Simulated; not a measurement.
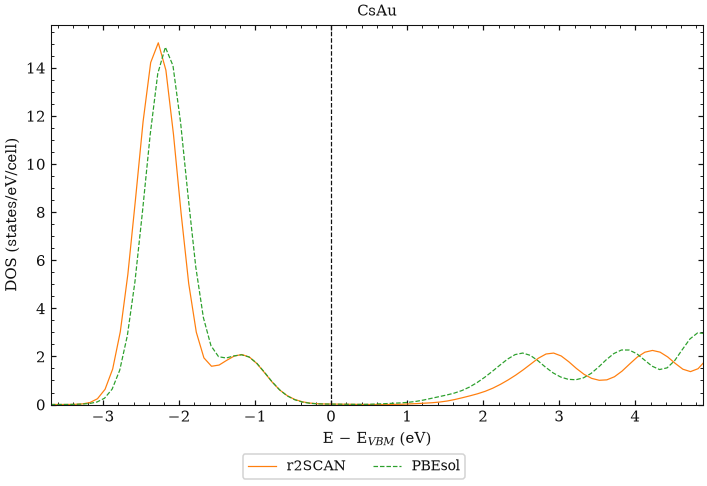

Total densities of states of CsCl-type CsAu, space group Pm-3m (No. 221), 2 atoms in the cell (cubic a = 4.258 Å), by two methods on the same cell. The DOS curves are built from the levels of the k mesh with Gaussians 0.55 eV wide, which also blur the band edges; ripples of that width can come from the mesh. Each is counted from its own valence-band top.

Question: How do the methods compare?

Answer: r2SCAN gives a gap of 1.30 eV and PBEsol gives a gap of 0.89 eV.

Settings. r2SCAN: all-electron LAPW, no spin polarisation, no spin-orbit coupling, 6×6×6 k mesh, Fermi-Dirac smearing of 0.05 eV. PBEsol: all-electron LAPW, no spin polarisation, no spin-orbit coupling, 6×6×6 k mesh, Fermi-Dirac smearing of 0.05 eV.

Gaps are the smallest over all k points computed. Spin-orbit coupling is left out, which matters for Au and Cs. LDA, GGA and most meta-GGA functionals understate gaps.

Wall times with 2 atoms in the input: PBEsol band structure, 16 s; r2SCAN band structure, 19 s. They ran on one thread of Intel Xeon at 2.7 GHz. This isn't a like-for-like benchmark. The hosts were shared with other jobs. The program was a development build.
